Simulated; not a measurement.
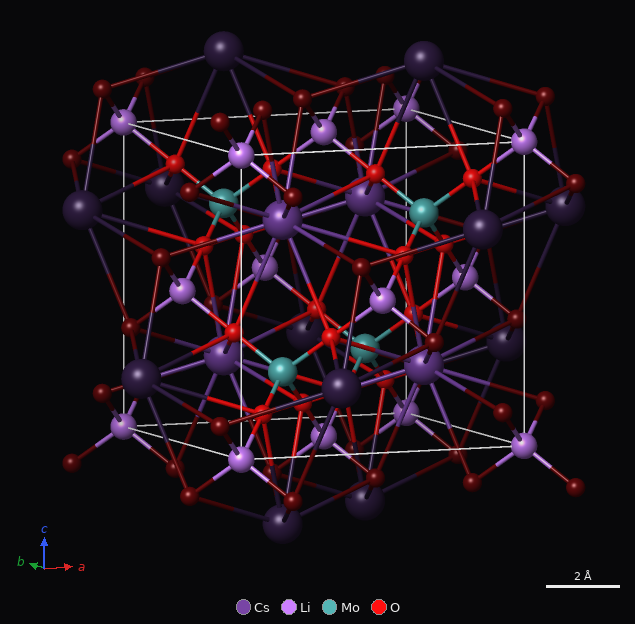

View slightly off an axis, drawn as a ball-and-stick model. Thin lines show the conventional unit cell, with boundary atoms drawn in all their periodic places. Bonded atoms from the next cells complete the picture, in fainter colours.

CsLiMoO₄, space group F-43m (No. 216), a = 8.414 Å, b = 8.414 Å, c = 8.414 Å, α = 90.00°, β = 90.00°, γ = 90.00°. The structure comes from a structure listed in the Materials Project. Earlier steps of the study, as a rule a relaxation of our own, may have changed the cell and positions, so they can lie some per cent off the listed ones. It was run through an electronic-structure code as a DFT input.

This one geometry was computed with an electronic-structure code (DFT, plane waves, PAW) at five levels of theory: r2SCAN, PBE, PBE0, HSE06 and PBE with spin-orbit coupling. It was relaxed beforehand with r2SCAN.

Which level gives the highest pressure at this volume, and what does that say about its equilibrium volume?

Highest: PBE (2.1 GPa) and PBE with spin-orbit coupling (2.1 GPa), which points to the largest equilibrium volume. Lowest, with the smallest volume: PBE0 (-1.1 GPa) and HSE06 (-1.1 GPa). Levels within 0.5 GPa of each other can't be told apart.

How does the band gap change with the level of theory?

PBE with spin-orbit coupling: a gap of 4.50 eV, indirect; PBE: a gap of 4.50 eV, indirect; r2SCAN: a gap of 4.91 eV, indirect; HSE06: a gap of 5.98 eV, indirect; PBE0: a gap of 6.76 eV, indirect.

Collect the results in a table.

| level | cutoff (eV) | k-mesh of the run's cell | gap (eV) | pressure (GPa) |
| --- | --- | --- | --- | --- |
| r2SCAN | 500 | 6×6×6 | 4.91 | 0.0 |
| PBE | 420 | 6×6×6 | 4.50 | 2.1 |
| PBE0 | 420 | 4×4×4 | 6.76 | -1.1 |
| HSE06 | 420 | 4×4×4 | 5.98 | -1.1 |
| PBE with spin-orbit coupling | 420 | 6×6×6 | 4.50 | 2.1 |

Gaps are taken on the k-mesh, the band path or extra points of each run.

Cost: 5 timed runs behind this (inputs of 7 atoms) needed 5.8 to 82 s of wall time each (median 19 s), on 4 threads of Arm Neoverse V1. Of these: PBE band structure, 5.8 s; r2SCAN single point, 6 s; PBE0 single point, 81 s; HSE06 single point, 82 s. Launch command: `dft run input.yaml --threads 4 --pin off --max-ram 5529MiB --backend cpu --events-out ev --progress --plain --runs-dir out`. Each time covers all that its run computed. The hosts were shared with other jobs. The program was a development build.
